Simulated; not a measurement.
# ZrSiTe: what the fields show

The calculation's input:

```
crystal:
  lattice:
    - [3.6355366152, 0.0, 0.0]
    - [0.0, 3.6355366152, 0.0]
    - [0.0, 0.0, 8.5657913657]
  atoms:
    - { symbol: Zr, position: [0.5, 0.0, 0.7391418722] }
    - { symbol: Zr, position: [0.0, 0.5, 0.2608581278] }
    - { symbol: Si, position: [0.0, 0.0, 0.5] }
    - { symbol: Si, position: [0.5, 0.5, 0.5] }
    - { symbol: Te, position: [0.5, 0.0, 0.1244376337] }
    - { symbol: Te, position: [0.0, 0.5, 0.8755623663] }
basis:
  ecutwfc: 420
kpoints:
  mp_grid: { grid: [10, 10, 4] }
hamiltonian:
  xc: pbe
  dispersion: d3bj
scf:
  occupations: { method: gaussian, width: 0.1 }
output:
  forces: true
  stress: true
  eigenvalues: true
  write_density: true
  write_potential: true
  elf: true
  volumetric_format: npy
relax:
  adjacent_minimum: "off"
  f_tol: 0.01
  max_steps: 30
  cell: { stress_tol: 0.1, fix: [volume] }
```

Run with:

```sh
dft run input.yaml --threads 1 --pin off --max-ram 2560MiB --backend cpu --events-out ev --progress --plain --runs-dir out
```

Below, planes, directions and counts refer to the conventional cell (a = 3.66 Å, b = 3.66 Å, c = 8.44 Å, α = 90.00°, β = 90.00°, γ = 90.00°).

The fields are those of the relaxed geometry.

Space group P4/nmm; changed on purpose from its base cell (volume × 0.91, shape and atoms relaxed); computed pressure about 9 GPa in this cell.

Method: DFT PBE+D3(BJ), scalar-relativistic, plane waves, PAW.

In a PAW calculation such maps are meaningful between the atoms, not at the nuclei.

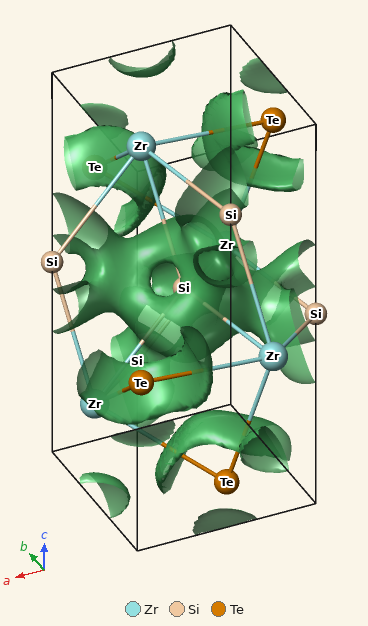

Figure 1. Isosurface of the electron localisation function at 0.6 (green), seen at an oblique angle. Only the valence region is drawn (cores and ρ < 0.01 e/Å³ removed). Sticks mark near contacts.

### Where are the electrons localised?

The ELF exceeds this value in two lobes of the valence shell of Te pointing towards Zr (polar bonds), two regions wrapped around Te (the valence shell of each) and sheets that run through the cell in two directions, counted in one cell of 6 atoms. Regions shared between cells count once. Along the contacts the grid gives the following. Zr–Si (2.75 Å): the ELF peaks at about 0.80 in the valence shell of Si, 0.9 Å from its nucleus, and is about 0.40 at the midpoint. Zr–Te (2.84 Å): the ELF is about 0.45 at the midpoint.

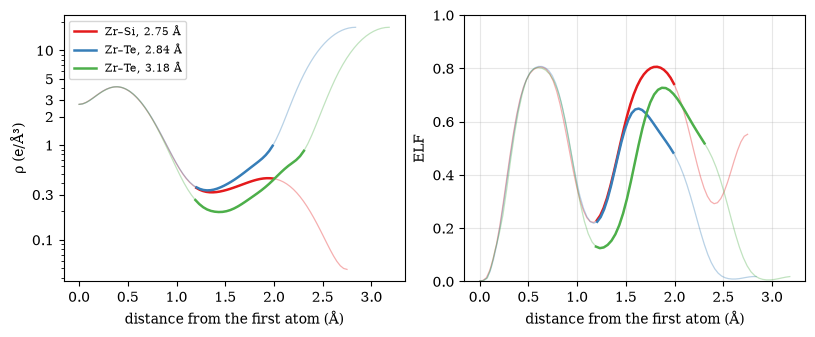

Figure 2. Valence charge density (pseudo) and electron localisation function along straight lines between neighbouring atoms. Thin, pale parts lie inside the atomic spheres.

### Compare the contacts.

Zr–Si (2.75 Å): the density is about 0.32 e/Å³ at the midpoint; the ELF peaks at about 0.80 in the valence shell of Si, 0.9 Å from its nucleus, and is about 0.40 at the midpoint.
Zr–Te (2.84 Å): ρ at the midpoint is about 0.35 e/Å³; the ELF is about 0.45 at the midpoint.
Zr–Te (3.18 Å): ρ at the midpoint is about 0.22 e/Å³; the ELF peaks at about 0.75 in the valence shell of Te, 1.3 Å from its nucleus, and is about 0.45 at the midpoint.

### Metal or insulator at this level of theory?

It has no gap at the Fermi level in this calculation.

Run time: the PBE+D3(BJ) fixed-volume relaxation behind this (6 atoms in its input) took 61 s (wall time) on one thread of Intel Xeon 6975P-C (Granite Rapids). The host was shared with other jobs. The program was a development build.
